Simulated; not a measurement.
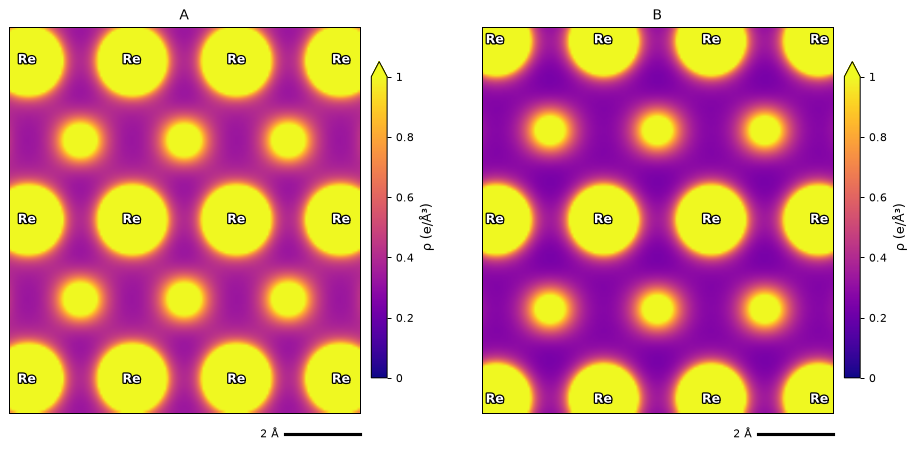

Re. The valence electron density of two cells that differ in size and shape, on the (010) plane of each (indices in the axes of the calculation cell), at one length scale and on one colour scale; one has 14.4 and the other 17.3 Å³ an atom.

All numbers below come from DFT PBEsol, scalar-relativistic, plane waves, PAW.

The larger cell:

```
CELL_PARAMETERS angstrom
2.88780 0.00000 0.00000
-1.44390 2.50091 0.00000
0.00000 0.00000 4.79880
ATOMIC_POSITIONS crystal
Re 0.33333 0.66667 0.25000
Re 0.66667 0.33333 0.75000
```

The smaller cell: a = 2.796 Å, b = 2.796 Å, c = 4.266 Å, α = 90.00°, β = 90.00°, γ = 120.00°.

> Which panel shows the smaller cell, and what does the compression change?

Panel A is the smaller cell, by 17 % in volume. From the larger cell to the smaller, one Re–Re contact goes from 2.89 to 2.80 Å, and the density at its midpoint from 0.35 to 0.4 e/Å³; the pressure goes from −46 to 4.5 GPa.

Cost: of two timed runs behind this (PBEsol single point; inputs of 2 atoms), the shorter needed 7.8 s of wall time and the longer 8.9 s, on one thread of Arm Neoverse V1. The hosts were shared with other jobs. The program was a development build.
